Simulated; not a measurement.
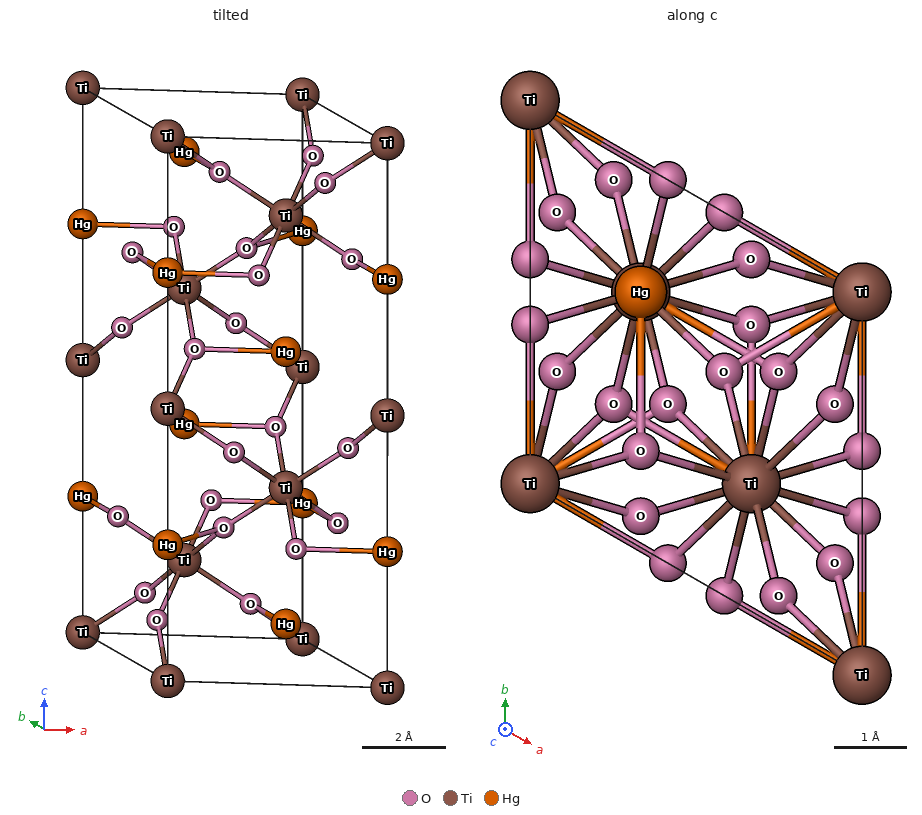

The image is a ball-and-stick drawing of a crystal, viewed slightly off an axis and along the c axis. The box is the conventional unit cell; atoms on or close to its faces, edges and corners are drawn wherever they repeat. Cell: a = 5.36 Å, b = 5.36 Å, c = 13.57 Å, α = 90.00°, β = 90.00°, γ = 120.00°.

The structure is a structure as deposited in the Crystallography Open Database, scaled to 99.2 % of the listed volume; no relaxation was done. It was the input of a calculation with the program.

In words:

Answer. The formula is TiHgO3. The atoms follow space group R-3c (No. 167); the Bravais lattice is rhombohedral (trigonal R). The cell holds 30 atoms (6 Ti, 6 Hg, 18 O), Z = 6. Each O atom is coordinated by two Ti and one Hg (about 2.0 Å to Ti, 2.2 Å to Hg). The neighbours of Ti are six O in an octahedral arrangement at about 2.0 Å. About every Hg there are three O in a trigonal planar arrangement at about 2.2 Å. The bonds build a three-dimensional framework.

The numbers come from DFT, PAW plane waves, r2SCAN, using a plane-wave cutoff of 500 eV, k-points about 0.24 Å⁻¹ apart, cold smearing of 0.052 eV, no spin polarisation.

Is it conducting or gapped at this level?

Answer. A semiconductor at this level, with a gap of 1.90 eV on the k-mesh.

What does a Bader analysis give?

Answer. Ti +2.37 e; Hg +1.12 e; O -1.16 e.

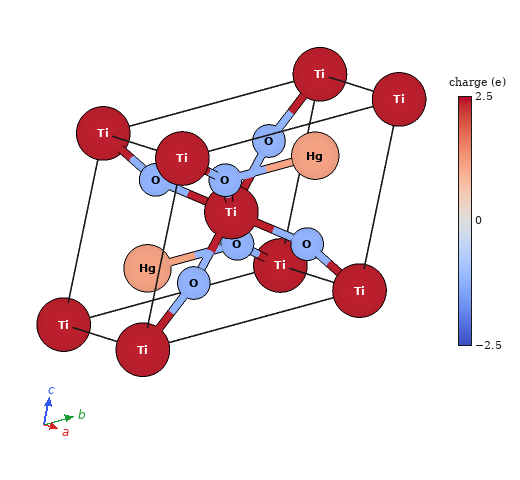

The atoms coloured by those charges. The run's cell of 10 atoms is drawn in a reduced setting, so axes and origin can differ from the first picture.

Do the forces and the stress vanish for this geometry?

Answer. No. The largest force is 0.08 eV/Å, on O. The pressure is 2.8 GPa, so the cell would expand.

Timing: the run behind this (10 atoms in its input) took 1.7 min on one thread (processor not recorded). The program was a development build.
